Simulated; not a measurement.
## Electronic structure of Co₃W in real space

The calculation's input:

```
crystal:
  lattice:
    - [5.0478307048, 0.0, 0.0]
    - [-2.5239153524, 4.3715496244, 0.0]
    - [0.0, 0.0, 4.0425094927]
  atoms:
    - { symbol: Co, position: [0.8382840858, 0.6765681716, 0.25], spin: 0.37 }
    - { symbol: Co, position: [0.1617159142, 0.8382840858, 0.75], spin: 0.37 }
    - { symbol: Co, position: [0.3234318284, 0.1617159142, 0.25], spin: 0.37 }
    - { symbol: Co, position: [0.1617159142, 0.3234318284, 0.75], spin: 0.37 }
    - { symbol: Co, position: [0.8382840858, 0.1617159142, 0.25], spin: 0.37 }
    - { symbol: Co, position: [0.6765681716, 0.8382840858, 0.75], spin: 0.37 }
    - { symbol: W, position: [0.3333333333, 0.6666666667, 0.25], spin: -0.11 }
    - { symbol: W, position: [0.6666666667, 0.3333333333, 0.75], spin: -0.11 }
basis:
  ecutwfc: 420
kpoints:
  mp_grid: { grid: [12, 12, 10] }
hamiltonian:
  xc: pbesol
scf:
  occupations: { method: gaussian, width: 0.1 }
output:
  forces: true
  stress: true
  eigenvalues: true
  populations: true
  write_density: true
  write_potential: true
  elf: true
  volumetric_format: npy
magnetization:
  spin_polarized: true
relax:
  adjacent_minimum: "off"
  f_tol: 0.005
  max_steps: 80
  cell: { stress_tol: 0.05 }
```

Command:

```sh
dft run input.yaml --threads 2 --pin off --max-ram 5120MiB --backend cpu --events-out ev --progress --plain --runs-dir out
```

Below, planes, directions and counts refer to the conventional cell (a = 5.05 Å, b = 5.05 Å, c = 4.05 Å, α = 90.00°, β = 90.00°, γ = 120.00°).

Space group P6₃/mmc; spin-polarised.

These are results of DFT PBEsol, scalar-relativistic, plane waves, PAW, not measurements.

In a PAW calculation such maps are meaningful between the atoms, not at the nuclei.

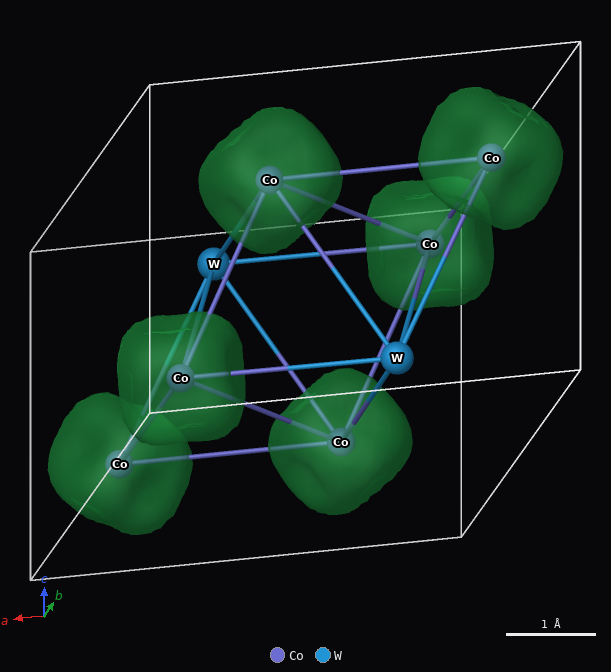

Figure 1. Isosurface of the spin density (up minus down) at +0.03 e/Å³ (green), seen at an oblique angle. Sticks mark near contacts.

Describe the spin distribution.

The largest spin moments sit on Co: +0.3 μB (×6) in one cell of 8 atoms, with smaller moments on other sites: W (up to −0.10 μB): parallel moments on the main sites in this solution. The cell of the calculation (8 atoms) carries 1.5 μB of net spin moment.

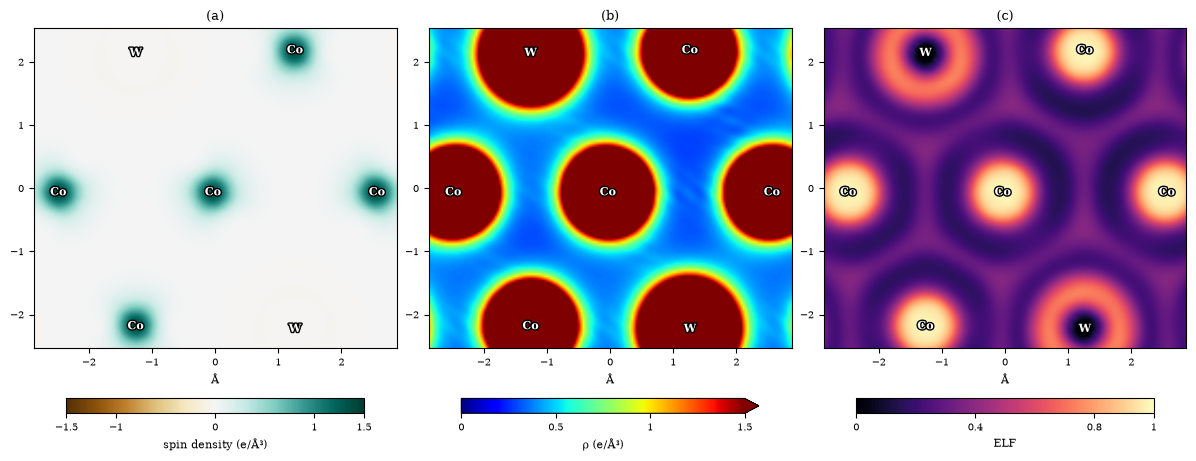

Figure 2. (a) magnetisation density (up minus down); (b) valence pseudo-density; (c) electron localisation function on the (001) plane of the conventional cell.

Describe what can be read from this map.

Atoms in the plane: Co and W. Co–Co (2.45 Å): the density is about 0.38 e/Å³ at the midpoint; the ELF is about 0.30 at the midpoint. Co–W (2.52 Å): the density is about 0.43 e/Å³ at the midpoint; the ELF is about 0.30 at the midpoint; no shared electron pair shows on this line. Co–Co (2.60 Å): the density is about 0.36 e/Å³ at the midpoint; the ELF is about 0.30 at the midpoint. Between the atoms the lowest density in this plane is 0.28 e/Å³. The features right at Co and W lie inside the PAW spheres, where the map follows smoothed inner orbitals and isn't to be read closely.

Does the calculation make it a metal, or give it a gap?

It is metallic or semimetallic at this level of theory: no gap opens.

A run of the PBEsol cell relaxation behind this (8 atoms in its input) took 2.4 min on 2 threads of Intel Xeon 6975P-C (Granite Rapids), with a peak memory of 1.4 GiB. The host was shared, so the time is rough. The program was a development build.
